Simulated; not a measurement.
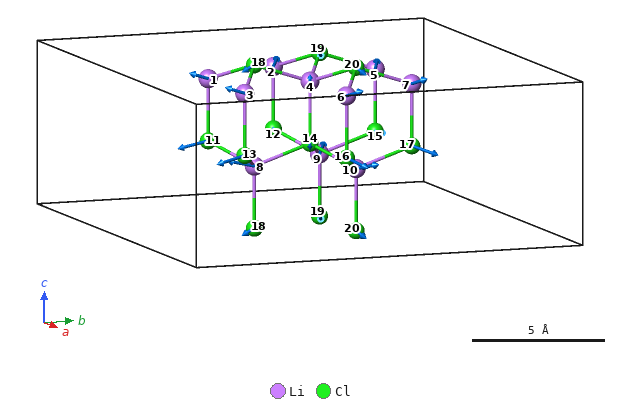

A relaxation of a wire of composition LiCl. The starting structure is drawn; blue arrows show the displacements (the part carried along by the change of the cell is left out), at their true length.

The picture is a ball-and-stick view of the cell of the calculation, with the vacuum cut short, seen slightly off an axis.

Case: wire along [0 0 1], 20 atoms a period.

Computed with an electronic-structure code, DFT PBE, scalar-relativistic, plane waves, PAW.

Input file:
```yaml
crystal:
  lattice:
    - [16.9, 0.0, 0.0]
    - [0.0, 16.1, 0.0]
    - [0.0, 0.0, 6.2893397723]
  atoms:
    - { symbol: Li, position: [0.3838634411, 0.2888503287, 0.877790897], spin: 0.3 }
    - { symbol: Li, position: [0.2677268822, 0.5, 0.877790897], spin: 0.3 }
    - { symbol: Li, position: [0.6161365589, 0.2888503287, 0.877790897], spin: 0.3 }
    - { symbol: Li, position: [0.5, 0.5, 0.877790897], spin: 0.3 }
    - { symbol: Li, position: [0.3838634411, 0.7111496713, 0.877790897], spin: 0.3 }
    - { symbol: Li, position: [0.7322731178, 0.5, 0.877790897], spin: 0.3 }
    - { symbol: Li, position: [0.6161365589, 0.7111496713, 0.877790897], spin: 0.3 }
    - { symbol: Li, position: [0.5, 0.3592335525, 0.377790897], spin: 0.3 }
    - { symbol: Li, position: [0.3838634411, 0.5703832238, 0.377790897], spin: 0.3 }
    - { symbol: Li, position: [0.6161365589, 0.5703832238, 0.377790897], spin: 0.3 }
    - { symbol: Cl, position: [0.3838634411, 0.2888503287, 0.497210103], spin: 0.3 }
    - { symbol: Cl, position: [0.2677268822, 0.5, 0.497210103], spin: 0.3 }
    - { symbol: Cl, position: [0.6161365589, 0.2888503287, 0.497210103], spin: 0.3 }
    - { symbol: Cl, position: [0.5, 0.5, 0.497210103], spin: 0.3 }
    - { symbol: Cl, position: [0.3838634411, 0.7111496713, 0.497210103], spin: 0.3 }
    - { symbol: Cl, position: [0.7322731178, 0.5, 0.497210103], spin: 0.3 }
    - { symbol: Cl, position: [0.6161365589, 0.7111496713, 0.497210103], spin: 0.3 }
    - { symbol: Cl, position: [0.5, 0.3592335525, 0.997210103], spin: 0.3 }
    - { symbol: Cl, position: [0.3838634411, 0.5703832238, 0.997210103], spin: 0.3 }
    - { symbol: Cl, position: [0.6161365589, 0.5703832238, 0.997210103], spin: 0.3 }
basis:
  ecutwfc: 420
kpoints:
  mp_grid: { grid: [1, 1, 5] }
hamiltonian:
  xc: pbe
scf:
  occupations: { method: gaussian, width: 0.05 }
  lower_state_search: "off"
output:
  forces: true
  stress: true
  eigenvalues: true
  populations: true
  write_density: true
  write_potential: true
  elf: true
  volumetric_format: npy
magnetization:
  spin_polarized: true
relax:
  adjacent_minimum: "off"
  f_tol: 0.02
  max_steps: 45
  cell: { fix: [a, b, alpha, beta, gamma], stress_tol: 0.03 }
```

Run as
```bash
dft run input.yaml --threads 4 --pin off --max-ram 9216MiB --backend cpu --events-out ev --progress --plain --runs-dir out
```

Q: What happened in the run?

A: The largest moves relative to the structure's centre, 1.24 Å, are those of Cl11, Cl12, Cl13, Cl15, Cl16 and Cl17. Largest moves by element: Cl 1.24 Å, Li 1.17 Å. Along the periodic axis the drawn cell goes c 6.289 → 4.515 Å (−28.2 %). Among the contacts that change: Li4–Cl14 3.896 → 2.258 Å, Li1–Cl11 3.896 → 2.300 Å, Li10–Cl20 3.896 → 2.340 Å, Li10–Cl14 2.388 → 3.406 Å. New near contacts form: Li10–Cl20 (3.90 → 2.34 Å), Li1–Cl11 (3.90 → 2.30 Å), Li2–Cl12 (3.90 → 2.30 Å), Li3–Cl13 (3.90 → 2.30 Å). Near contacts open: Li10–Cl14 (2.39 → 3.41 Å), Li8–Cl14 (2.39 → 3.40 Å), Li9–Cl14 (2.39 → 3.41 Å). Among the angles between lasting bonds that change: Li3–Cl13–Li8 108.3° → 81.1°, Cl14–Li4–Cl18 108.3° → 89.9°, Li2–Cl19–Li4 110.6° → 126.6°. The energy falls by 3.437 eV per cell of the calculation in 17 accepted moves (20 points after the start). Largest force component: 0.67 eV/Å at the start, 0.0021 eV/Å at the end. The line search rejected the trial steps at points 10, 16 of the run, counted from 0. The SCF was repeated once at an unchanged geometry on a basis and grid sized afresh for the cell, which shifted the energy by 1.2 meV per cell of the calculation at most. The program noted that the starting moments weren't kept.

Cost: the PBE cell relaxation behind this (20 atoms in its input) took 6.9 min (wall time) on 4 threads of Intel Xeon Platinum 8559C (Emerald Rapids), with a peak memory of 3 GiB. The host was shared, and the program was a development build.
